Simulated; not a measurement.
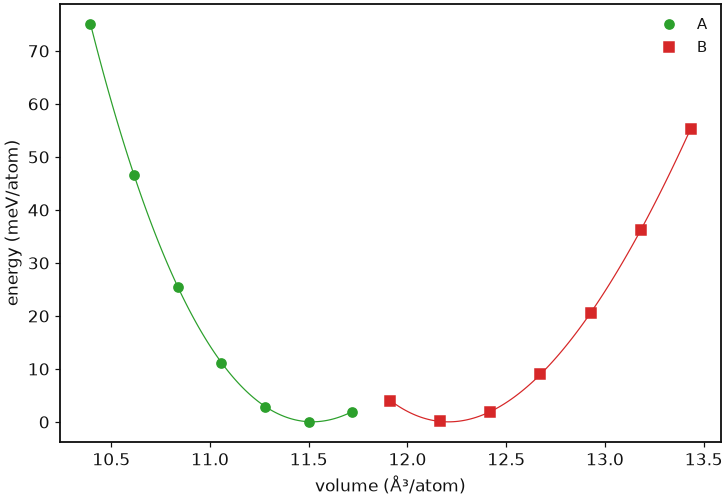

The figure compares two calculations of the energy against volume, each curve from its own zero. The first is for GaFe₃, space group Pm-3m (No. 221).

The cell holds 4 atoms.

How it was computed, with an electronic-structure code: plane-wave DFT, collinear spins; energies at scaled volumes of the given cell, shape and fractions fixed, counted from the fit's minimum, third-order Birch-Murnaghan fit. Level: PBE, collinear spin.

| setting | value |
| --- | --- |
| k mesh | 7×7×7 |
| occupations | Fermi–Dirac |
| smearing width | 0.05 eV |
| potentials | built-in PAW |
| wave cutoff | 420 eV |
| density cutoff | 1680 eV |

In the second, Fe is replaced by Ni on all its sites, which gives GaNi₃ in the same structure. The second calculation uses k mesh 8×8×8.

**Which of A and B is the second calculation, and what did the change do?**

A. The equilibrium volume falls from 12.21 to 11.52 Å³/atom (−5.7 %) and the bulk modulus rises from 174 to 180 GPa (+3.4 %).

V0 and the bulk modulus come from third-order Birch–Murnaghan fits.

Cost: of two timed runs behind this (PBE equation of state; inputs of 4 atoms), the shorter took 26 s of wall time and the longer 42 s, on 2 threads of Arm Neoverse V2. The hosts were shared, so the times are rough. The program was a development build.
